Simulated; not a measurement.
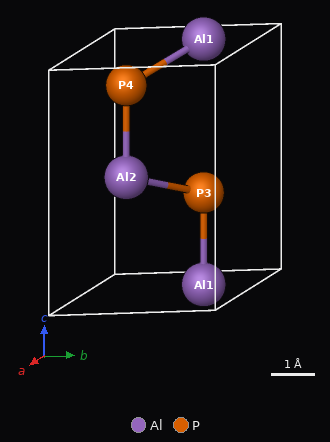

Fig. 1: The structure (ball-and-stick view of the cell of the calculation, seen slightly off an axis; atoms are numbered from 1 in the order of the input). Near neighbours in the crystal (not all of them lie inside the picture): Al has 4 P at 2.26 to 2.41 Å; P has 4 Al at 2.26 to 2.41 Å.

# Two runs on AlP

System: AlP (4 atoms in the cell).
Method of run 1: DFT PBE, scalar-relativistic, plane waves, PAW, no spin polarisation.

The structure derives from a Materials Project entry. Text and figures count atoms from 1; the logs count them from 0 in places.

Input file, run 1:
```yaml
crystal:
  lattice:
    - [3.9600698586, 0.0, 0.0]
    - [-1.9800349293, 3.4295210983, 0.0]
    - [0.0, 0.0, 6.0243709925]
  atoms:
    - { symbol: Al, position: [0.3333333333, 0.6666666667, 6.9e-05] }
    - { symbol: Al, position: [0.6666666667, 0.3333333333, 0.500069] }
    - { symbol: P, position: [0.3333333333, 0.6666666667, 0.374931] }
    - { symbol: P, position: [0.6666666667, 0.3333333333, 0.874931] }
basis:
  ecutwfc: 420
kpoints:
  mp_grid: { grid: [9, 9, 4] }
hamiltonian:
  xc: pbe
scf:
  occupations: { method: gaussian, width: 0.05 }
output:
  forces: true
  stress: true
  eigenvalues: true
```

Launched with:
```bash
dft run input.yaml --threads 1 --pin off --max-ram 1228MiB --backend cpu --events-out ev --progress --plain --runs-dir out
```

Hardware: 1 thread of an Arm (aarch64) CPU, shared host.

Output, shortened to warnings, some set-up lines, iterations and results (run 1):
```
Basis set: ecut = 420 eV, 1605 PW (Γ), exchange–correlation on 54×54×90 points (8 copies of the dense FFT grid, shifted against one another)
Symmetry: 12 space group operations
k-points: 36 of 324 (time reversal used)
Initial density: superposition of atomic densities (neutral atoms: chi_scale 0, normalization atom), corrected by the library's trained network
[...]
SCF iter   1: F=—  HF=-2588.668992 eV  |F-HF|=—  |Δ(HF+E_count)|=         —  Δρ=1.04e-3  dr2=1.10e-3  ethr=1.77e-3  ⟨swp⟩=7.3  Hψ=3469  notcnv=0
SCF iter   2: F=—  HF=-2588.668888 eV  |F-HF|=—  |Δ(HF+E_count)|=   1.04e-4  Δρ=3.85e-4  dr2=6.10e-5  ethr=6.90e-6  ⟨swp⟩=2.9  Hψ=1085  notcnv=0
SCF iter   3: F=—  HF=-2588.668916 eV  |F-HF|=—  |Δ(HF+E_count)|=   2.85e-5  Δρ=1.61e-4  dr2=1.14e-5  ethr=3.81e-7  ⟨swp⟩=2.4  Hψ=700  notcnv=0
SCF iter   4: F=—  HF=-2588.668941 eV  |F-HF|=—  |Δ(HF+E_count)|=   2.46e-5  Δρ=1.38e-5  dr2=1.29e-7  ethr=7.15e-8  ⟨swp⟩=2.1  Hψ=699  notcnv=0
SCF iter   5: F=-2588.668941 eV  HF=-2588.668941 eV  |F-HF|=1.07e-8  |Δ(HF+E_count)|=   1.37e-7  Δρ=3.82e-6  dr2=7.57e-9  ethr=8.06e-10  ⟨swp⟩=2.3  Hψ=781  notcnv=0
SCF iter   6: F=-2588.668941 eV  HF=-2588.668941 eV  |F-HF|=4.25e-10  |Δ(HF+E_count)|=   1.24e-8  Δρ=6.34e-7  dr2=1.94e-10  ethr=4.73e-11  ⟨swp⟩=3.3  Hψ=2219  notcnv=0
SCF 1 converged in 6 iterations: F = -2588.668941 eV  dr2 = 1.94e-10
SCF converged after 6 iterations
Free energy (F): -2588.668941 eV
Harris-Foulkes:  -2588.668941 eV  (|F-HF|=4.25e-10)
Internal energy: -2588.668941 eV  (E = F + TS)
E sigma→0 (E₀):  -2588.668941 eV
Fermi energy:    5.946833 eV
--- Per-component energies (eV) ---
  E_band       = 9.138917
  E_kinetic    = 187.981157
  E_local      = -168.489455  (includes V_loc(G=0)·N_el)
  E_nonlocal   = 89.387383
  E_hartree    = 51.649044
  E_xc         = -203.210457
  E_vxc        = -180.287411  (∫ρ·V_xc dr)
  E_paw        = -2073.850167  (= ΣΔE_a)
  E_vpaw       = -22.750847  (= ΣTr[D̂ρ^β])
  E_aug_tail   = 0.000001  (compensation charges beyond the density's cutoff)
  E_ewald      = -472.136447
  E_smearing   = -0.000000  (= −TS)
  E_closure    = -0.000000  (closes the sum)
  Σ components = -2588.668941   (vs F -2588.668941, Δ=0.00e0)
--- Forces (eV/Å), atoms counted from 1 ---
  atom   1  Al     0.00000000    -0.00000000    -0.94927632
  atom   2  Al    -0.00000000     0.00000000    -0.94927632
  atom   3  P     -0.00000000    -0.00000000     0.94927302
  atom   4  P     -0.00000000     0.00000000     0.94927302
  max |Σ_I F_I| component: 6.60e-6 eV/Å
--- Stress (GPa, compression-positive) ---
       -2.611213       0.000000       0.000000
        0.000000      -2.611213      -0.000000
       -0.000000      -0.000000      12.885501
  P = ⅓ Tr σ = 2.5544 GPa (25.544 kbar)
```

Run 2 used a changed input.

The two runs side by side:

| quantity | run 1 | run 2 |
| --- | --- | --- |
| outcome | converged | converged |
| free energy per atom (eV) | −647.1672 | −647.2024 |
| gap on the mesh (eV) | 1.67 | 2.04 |
| pressure (GPa) | 2.55 | −4.06 |
| volume per atom (Å³) | 20.45 | 22.07 |
| largest force (eV/Å) | 0.949 | 0.011 |
| SCF iterations | 6 | 6 |
| irreducible k-points | 36 | 36 |
| plane waves at Γ | 1605 | 1761 |
| wall time (shared host) | 4.5 s | 4.9 s |

What was changed in the input?

The change (lines with − go, lines with + come):
```diff
-    - [0.0, 0.0, 6.0243709925]
+    - [0.0, 0.0, 6.4999792287]
```

With the same functional and potentials, run 2 lies 35.2 meV per atom lower. The gap on the mesh goes from 1.67 to 2.04 eV. The pressure goes from 2.55 to −4.06 GPa. The largest force goes from 0.949 to 0.011 eV/Å. The volume per atom goes from 20.45 to 22.07 Å³. The number of SCF iterations is the same. The plane waves at Γ go from 1605 to 1761.

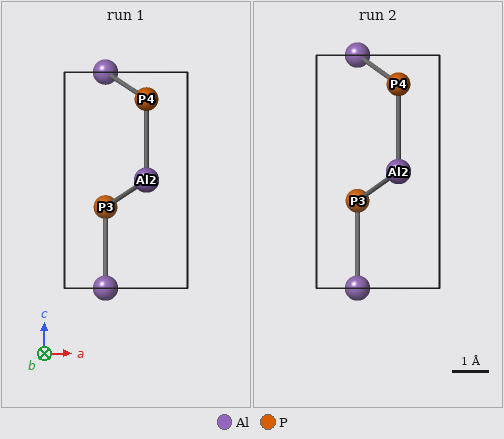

Fig. 2: The two input geometries at one scale (ball-and-stick view of the cell of the calculation, along the b axis). No atom moves by more than 0.005 Å relative to the cell. Cell: a = b stay at 3.960 Å, c 6.024 → 6.500 Å (+7.9 %). Volume +7.9 %. Among the contacts that change: Al–P 2.258 → 2.437 Å, Al–P 2.407 → 2.427 Å.

Output, shortened to warnings, some set-up lines, iterations and results (run 2):
```
Basis set: ecut = 420 eV, 1761 PW (Γ), exchange–correlation on 54×54×90 points (8 copies of the dense FFT grid, shifted against one another)
Symmetry: 12 space group operations
k-points: 36 of 324 (time reversal used)
Initial density: superposition of atomic densities (neutral atoms: chi_scale 0, normalization atom), corrected by the library's trained network
[...]
SCF iter   1: F=—  HF=-2588.810047 eV  |F-HF|=—  |Δ(HF+E_count)|=         —  Δρ=1.27e-3  dr2=2.35e-3  ethr=1.77e-3  ⟨swp⟩=7.2  Hψ=3453  notcnv=0
SCF iter   2: F=—  HF=-2588.809582 eV  |F-HF|=—  |Δ(HF+E_count)|=   4.65e-4  Δρ=4.12e-4  dr2=1.18e-4  ethr=1.47e-5  ⟨swp⟩=2.7  Hψ=1067  notcnv=0
SCF iter   3: F=—  HF=-2588.809679 eV  |F-HF|=—  |Δ(HF+E_count)|=   9.74e-5  Δρ=1.85e-4  dr2=2.38e-5  ethr=7.39e-7  ⟨swp⟩=2.4  Hψ=711  notcnv=0
SCF iter   4: F=—  HF=-2588.809652 eV  |F-HF|=—  |Δ(HF+E_count)|=   2.69e-5  Δρ=1.96e-5  dr2=2.35e-7  ethr=1.49e-7  ⟨swp⟩=2.5  Hψ=744  notcnv=0
SCF iter   5: F=-2588.809653 eV  HF=-2588.809653 eV  |F-HF|=2.00e-8  |Δ(HF+E_count)|=   4.25e-7  Δρ=4.82e-6  dr2=1.43e-8  ethr=1.47e-9  ⟨swp⟩=2.1  Hψ=727  notcnv=0
SCF iter   6: F=-2588.809653 eV  HF=-2588.809653 eV  |F-HF|=4.72e-10  |Δ(HF+E_count)|=   2.37e-8  Δρ=6.21e-7  dr2=2.49e-10  ethr=8.97e-11  ⟨swp⟩=4.2  Hψ=2368  notcnv=0
SCF 1 converged in 6 iterations: F = -2588.809653 eV  dr2 = 2.49e-10
SCF converged after 6 iterations
Free energy (F): -2588.809653 eV
Harris-Foulkes:  -2588.809653 eV  (|F-HF|=4.72e-10)
Internal energy: -2588.809653 eV  (E = F + TS)
E sigma→0 (E₀):  -2588.809653 eV
Fermi energy:    5.400495 eV
--- Per-component energies (eV) ---
  E_band       = 0.618322
  E_kinetic    = 182.916699
  E_local      = -177.578705  (includes V_loc(G=0)·N_el)
  E_nonlocal   = 87.940811
  E_hartree    = 53.595659
  E_xc         = -201.105760
  E_vxc        = -177.566390  (∫ρ·V_xc dr)
  E_paw        = -2073.289196  (= ΣΔE_a)
  E_vpaw       = -22.285394  (= ΣTr[D̂ρ^β])
  E_aug_tail   = 0.000001  (compensation charges beyond the density's cutoff)
  E_ewald      = -461.289163
  E_smearing   = -0.000000  (= −TS)
  E_closure    = 0.000000  (closes the sum)
  Σ components = -2588.809653   (vs F -2588.809653, Δ=0.00e0)
--- Forces (eV/Å), atoms counted from 1 ---
  atom   1  Al     0.00000000    -0.00000000    -0.01083524
  atom   2  Al     0.00000000     0.00000000    -0.01083524
  atom   3  P      0.00000000    -0.00000000     0.01082922
  atom   4  P     -0.00000000     0.00000000     0.01082922
  max |Σ_I F_I| component: 1.20e-5 eV/Å
--- Stress (GPa, compression-positive) ---
       -4.059128       0.000000      -0.000000
       -0.000000      -4.059128       0.000000
       -0.000000       0.000000      -4.063827
  P = ⅓ Tr σ = -4.0607 GPa (-40.607 kbar)
```
